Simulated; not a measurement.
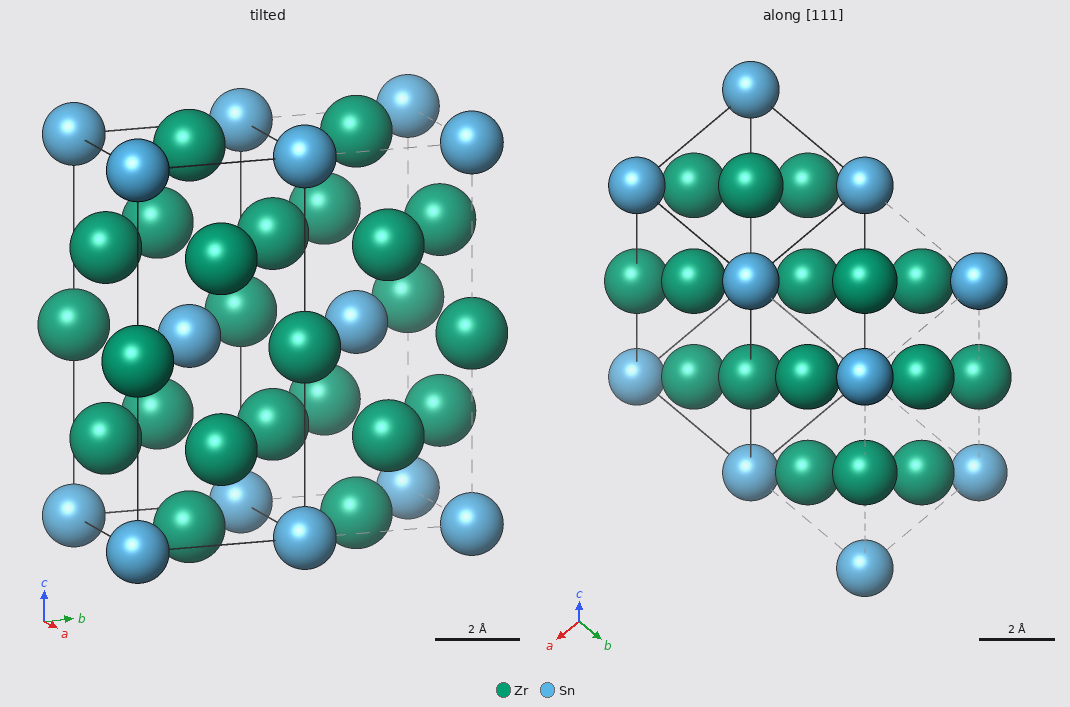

A spheres-only rendering, viewed slightly off an axis and along [111]. A 1×2×1 array of cells is drawn; the conventional unit cell has the solid edges. Cell: a = 4.301 Å, b = 4.301 Å, c = 9.404 Å, α = 90.00°, β = 90.00°, γ = 90.00°.

Describe the crystal.

The structure is one of Zr3Sn. Its lattice is body-centred tetragonal, its space group I4/mmm (No. 139). With Z = 2, the cell contains 6 Zr, 2 Sn. Each Zr atom is coordinated by eight Zr and four Sn in a cuboctahedral arrangement (about 3.0 to 3.2 Å to Zr, 3.0 to 3.2 Å to Sn). Sn is coordinated by twelve Zr in a cuboctahedral arrangement at about 3.0 to 3.2 Å.

Provenance: a structure listed in the Materials Project. Earlier steps of the study may have refined or changed the cell and positions. The program was used for an electronic-structure calculation on it.

Cost: the PBEsol single point behind this (12 atoms in its input) needed 5.8 min of wall time on 2 threads of Arm Neoverse N1, with a peak memory of 3 GiB. The host was shared, and the program was a development build.
